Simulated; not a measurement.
# Two runs on Ti

System: Ti (2 atoms in the cell).
Method of run 1: Kohn-Sham DFT of a periodic cell, HSE06, built-in PAW, no spin polarisation.

The structure derives from an entry of the Crystallography Open Database. Text and figures count atoms from 1; the logs count them from 0 in places.

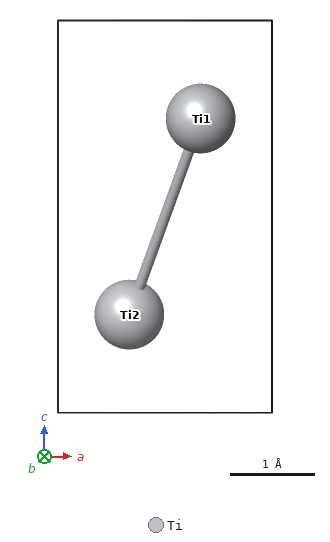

Figure 1. The starting structure (ball-and-stick view of the cell of the calculation, along the b axis; atoms are numbered from 1 in the order of the input).

### Input, run 1
```yaml
crystal:
  lattice:
    - [2.95, 0.0, 0.0]
    - [-1.475, 2.5547749412, 0.0]
    - [0.0, 0.0, 4.68]
  atoms:
    - { symbol: Ti, position: [0.6666666667, 0.3333333333, 0.75] }
    - { symbol: Ti, position: [0.3333333333, 0.6666666667, 0.25] }
hamiltonian:
  xc: hse06
  pseudopotentials: { kind: paw }
kpoints:
  mp_grid: { grid: [5, 5, 3] }
scf:
  occupations: { method: fermi_dirac, width: 0.05 }
output:
  forces: true
  stress: true
relax:
  f_tol: 0.01
  max_steps: 40
  cell: { stress_tol: 0.05 }
```

Launched with:
```bash
dft run input.yaml --threads 2 --pin off --max-ram 5632MiB --backend cpu --events-out ev --progress --plain --runs-dir out
```

Hardware: 2 threads of Intel Xeon @ 2.50GHz (Skylake/Cascade Lake), 189 GiB of memory available, shared host.

### Output, shortened to warnings, some set-up lines, iterations and results (run 1)
```
Basis set: ecut = 420 eV, 687 PW (Γ), exchange–correlation on 40×40×64 points (8 copies of the dense FFT grid, shifted against one another)
Symmetry: 24 space group operations
k-points: 10 of 75
Initial density: superposition of atomic densities (neutral atoms: chi_scale 0, normalization atom), corrected by the library's trained network
[...]
SCF iter   1: F=—  HF=-4999.343829 eV  |F-HF|=—  |Δ(HF+E_count)|=         —  Δρ=5.01e-3  dr2=4.50e-3  ethr=1.77e-3  ⟨swp⟩=4.8  Hψ=620  notcnv=0
SCF iter   2: F=—  HF=-4999.343424 eV  |F-HF|=—  |Δ(HF+E_count)|=   4.05e-4  Δρ=2.42e-3  dr2=1.28e-3  ethr=1.88e-5  ⟨swp⟩=3.0  Hψ=373  notcnv=0
SCF iter   3: F=—  HF=-4999.343437 eV  |F-HF|=—  |Δ(HF+E_count)|=   1.31e-5  Δρ=3.68e-4  dr2=2.31e-5  ethr=8.76e-8  ⟨swp⟩=4.4  Hψ=774  notcnv=0
SCF iter   4: F=—  HF=-4999.343439 eV  |F-HF|=—  |Δ(HF+E_count)|=   2.83e-6  Δρ=1.27e-4  dr2=4.77e-6  ethr=8.76e-8  ⟨swp⟩=4.1  Hψ=432  notcnv=0
SCF iter   5: F=—  HF=-4999.343438 eV  |F-HF|=—  |Δ(HF+E_count)|=   9.93e-7  Δρ=2.92e-5  dr2=1.39e-7  ethr=1.99e-8  ⟨swp⟩=4.0  Hψ=365  notcnv=0
[... 104 lines ...]
SCF 19 stopped early in 5 iterations: F = -4997.929175 eV  dr2 = 1.81e-10
SCF iter   1: F=—  HF=-4997.929175 eV  |F-HF|=—  |Δ(HF+E_count)|=         —  Δρ=4.87e-7  dr2=6.44e-11  ethr=2.91e-11  ⟨swp⟩=12.7  Hψ=596  notcnv=0
SCF iter   2: F=-4997.929175 eV  HF=-4997.929175 eV  |F-HF|=1.82e-12  |Δ(HF+E_count)|=  8.19e-12  Δρ=1.45e-7  dr2=4.31e-12  ethr=1.00e-12  ⟨swp⟩=4.2  Hψ=376  notcnv=0
SCF 20 converged in 2 iterations: F = -4997.929175 eV  dr2 = 4.31e-12
relax step   6: F+E_penalty+E_count = -4997.92917492 eV  Δ(F+E_penalty+E_count) = +2.614e-4 eV  max|allowed force component| = 6.106e-16 eV/Å  Δτ_max = 0.0000 Å  P = +0.004 …
basis re-selected at this cell: Δ(F+E_penalty+E_count) = +2.614e-4 eV, ΔP = +0.002 GPa vs the last step (what re-selecting the basis moved, of the pressure what is left beyond the Pulay correction that the steps carried, after the strain that the cell walked since its last selection, with what the …
hybrid SCF converged: 2 outer / 7 inner (+0 warm-up), last move |dexx| = 1.97e-11 eV, tail = 1.02e-11 eV
Stability not checked: this state was not tested for a lower state beside it, because the functional holds exact exchange (a hybrid, or Hartree-Fock), whose exchange loop this test does not read (fock_operator; see scf.lower_state_search)
Free energy (F): -4997.929175 eV
Frozen-core exchange: fock
Harris-Foulkes:  -4997.929175 eV  (|F-HF|=1.82e-12)
Internal energy: -4997.914101 eV  (E = F + TS)
E sigma→0 (E₀):  -4997.921638 eV
Entropy (-TS):   -0.015073 eV (-7.537 meV/atom)
Fermi energy:    13.798823 eV
--- Per-component energies (eV) ---
  E_band       = -370.299087
  E_kinetic    = 544.243328
  E_local      = -1591.589664  (includes V_loc(G=0)·N_el)
  E_nonlocal   = 9.982574
  E_hartree    = 649.819762
  E_xc         = -158.036694
  E_vxc        = -195.781751  (∫ρ·V_xc dr)
  E_exx        = -78.264443  (= α·E_x^exact, valence–valence)
  E_paw        = -2050.906717  (= ΣΔE_a)
  E_vpaw       = -280.264392  (= ΣTr[D̂ρ^β])
  E_aug_tail   = 0.000233  (compensation charges beyond the density's cutoff)
  E_ewald      = -2322.818605
  E_core_change = -0.343876  (= ΣΔE_core)
  E_smearing   = -0.015073  (= −TS)
  E_closure    = 0.000000  (closes the sum)
  Σ components = -4997.929175   (vs F -4997.929175, Δ=0.00e0)
--- Forces (eV/Å), atoms counted from 1 ---
  atom   1  Ti     0.00000000     0.00000000    -0.00000000
  atom   2  Ti    -0.00000000    -0.00000000     0.00000000
  max |Σ_I F_I| component: 3.70e-17 eV/Å
--- Stress (GPa, compression-positive) ---
        0.003071       0.000000       0.000000
        0.000000       0.003071       0.000000
        0.000000       0.000000       0.005343
  P = ⅓ Tr σ = 0.0038 GPa (0.038 kbar)
  guard bands above this table: 1 of the run's 16 bands, where the rule asks 2: the bands that hold charge and the lowest empty level above them stay in the table. The solve was not asked for them (output.publish_guard_bands: true or output.eigenvalues: true publishes all)
[...]
```

Run 2 used a changed input.

### The two runs side by side

| quantity | run 1 | run 2 |
| --- | --- | --- |
| outcome | converged | converged |
| free energy per atom (eV) | −2498.9646 | −2499.1622 |
| energy per atom, smearing taken to zero (eV) | −2498.9608 | −2499.1596 |
| gap on the mesh (eV) | 0.00 | 0.00 |
| pressure (GPa) | 0.00 | 0.02 |
| volume per atom (Å³) | 17.11 | 17.09 |
| largest force (eV/Å) | 0.000 | 0.000 |
| irreducible k-points | 10 | 10 |
| wall time (shared host) | 2.4 min | 2.6 min |

Which change of the input explains these differences?

The change (lines with − go, lines with + come):
```diff
-  xc: hse06
+  xc: pbe0
```

The total energies belong to different methods, so their difference says nothing on which is more stable or more accurate. The volume per atom goes from 17.11 to 17.09 Å³. The functional changes from HSE06 to PBE0.

### Output, shortened to warnings, some set-up lines, iterations and results (run 2)
```
Basis set: ecut = 420 eV, 687 PW (Γ), exchange–correlation on 40×40×64 points (8 copies of the dense FFT grid, shifted against one another)
Symmetry: 24 space group operations
k-points: 10 of 75
Initial density: superposition of atomic densities (neutral atoms: chi_scale 0, normalization atom), corrected by the library's trained network
[...]
SCF iter   1: F=—  HF=-4999.343476 eV  |F-HF|=—  |Δ(HF+E_count)|=         —  Δρ=5.01e-3  dr2=4.49e-3  ethr=1.77e-3  ⟨swp⟩=4.8  Hψ=620  notcnv=0
SCF iter   2: F=—  HF=-4999.343075 eV  |F-HF|=—  |Δ(HF+E_count)|=   4.01e-4  Δρ=2.42e-3  dr2=1.28e-3  ethr=1.87e-5  ⟨swp⟩=3.0  Hψ=374  notcnv=0
SCF iter   3: F=—  HF=-4999.343088 eV  |F-HF|=—  |Δ(HF+E_count)|=   1.33e-5  Δρ=3.65e-4  dr2=2.26e-5  ethr=8.59e-8  ⟨swp⟩=4.4  Hψ=772  notcnv=0
SCF iter   4: F=—  HF=-4999.343091 eV  |F-HF|=—  |Δ(HF+E_count)|=   2.93e-6  Δρ=1.27e-4  dr2=4.72e-6  ethr=8.59e-8  ⟨swp⟩=4.1  Hψ=432  notcnv=0
SCF iter   5: F=—  HF=-4999.343090 eV  |F-HF|=—  |Δ(HF+E_count)|=   9.89e-7  Δρ=2.90e-5  dr2=1.37e-7  ethr=1.97e-8  ⟨swp⟩=4.0  Hψ=364  notcnv=0
[... 120 lines ...]
SCF 18 stopped early in 6 iterations: F = -4998.324476 eV  dr2 = 8.75e-11
SCF iter   1: F=—  HF=-4998.324476 eV  |F-HF|=—  |Δ(HF+E_count)|=         —  Δρ=8.65e-7  dr2=2.33e-10  ethr=5.59e-11  ⟨swp⟩=10.8  Hψ=609  notcnv=0
SCF iter   2: F=-4998.324476 eV  HF=-4998.324476 eV  |F-HF|=9.09e-13  |Δ(HF+E_count)|=  9.64e-11  Δρ=1.55e-7  dr2=1.64e-11  ethr=1.00e-12  ⟨swp⟩=4.0  Hψ=414  notcnv=0
SCF 19 converged in 2 iterations: F = -4998.324476 eV  dr2 = 1.64e-11
relax step   5: F+E_penalty+E_count = -4998.32447639 eV  Δ(F+E_penalty+E_count) = +2.775e-4 eV  max|allowed force component| = 7.587e-16 eV/Å  Δτ_max = 0.0000 Å  P = +0.016 …
basis re-selected at this cell: Δ(F+E_penalty+E_count) = +2.775e-4 eV, ΔP = +0.003 GPa vs the last step (what re-selecting the basis moved, of the pressure what is left beyond the Pulay correction that the steps carried, after the strain that the cell walked since its last selection, with what the …
hybrid SCF converged: 2 outer / 8 inner (+0 warm-up), last move |dexx| = 9.38e-11 eV, tail = 3.67e-11 eV
Stability not checked: this state was not tested for a lower state beside it, because the functional holds exact exchange (a hybrid, or Hartree-Fock), whose exchange loop this test does not read (fock_operator; see scf.lower_state_search)
Free energy (F): -4998.324476 eV
Frozen-core exchange: fock
Harris-Foulkes:  -4998.324476 eV  (|F-HF|=9.09e-13)
Internal energy: -4998.313834 eV  (E = F + TS)
E sigma→0 (E₀):  -4998.319155 eV
Entropy (-TS):   -0.010643 eV (-5.321 meV/atom)
Fermi energy:    13.823631 eV
--- Per-component energies (eV) ---
  E_band       = -379.639802
  E_kinetic    = 544.240643
  E_local      = -1588.407420  (includes V_loc(G=0)·N_el)
  E_nonlocal   = 9.871269
  E_hartree    = 648.359519
  E_xc         = -151.568274
  E_vxc        = -189.395711  (∫ρ·V_xc dr)
  E_exx        = -88.051790  (= α·E_x^exact, valence–valence)
  E_paw        = -2047.922136  (= ΣΔE_a)
  E_vpaw       = -276.564276  (= ΣTr[D̂ρ^β])
  E_aug_tail   = 0.000221  (compensation charges beyond the density's cutoff)
  E_ewald      = -2324.500827
  E_core_change = -0.335039  (= ΣΔE_core)
  E_smearing   = -0.010643  (= −TS)
  E_closure    = 0.000000  (closes the sum)
  Σ components = -4998.324476   (vs F -4998.324476, Δ=0.00e0)
--- Forces (eV/Å), atoms counted from 1 ---
  atom   1  Ti     0.00000000    -0.00000000    -0.00000000
  atom   2  Ti    -0.00000000     0.00000000     0.00000000
  max |Σ_I F_I| component: 3.70e-17 eV/Å
--- Stress (GPa, compression-positive) ---
        0.010674      -0.000000       0.000000
        0.000000       0.010674       0.000000
        0.000000       0.000000       0.028062
  P = ⅓ Tr σ = 0.0165 GPa (0.165 kbar)
  guard bands above this table: 2 of the run's 16 bands. The solve was not asked for them (output.publish_guard_bands: true or output.eigenvalues: true publishes all)
--- Relaxed structure (4 steps of the walk, 3 accepted, 1 SCFs on fresh bases) ---
[...]
```

For both runs: The k-point mesh may be coarse for a cell of this size, so the results may not be converged.
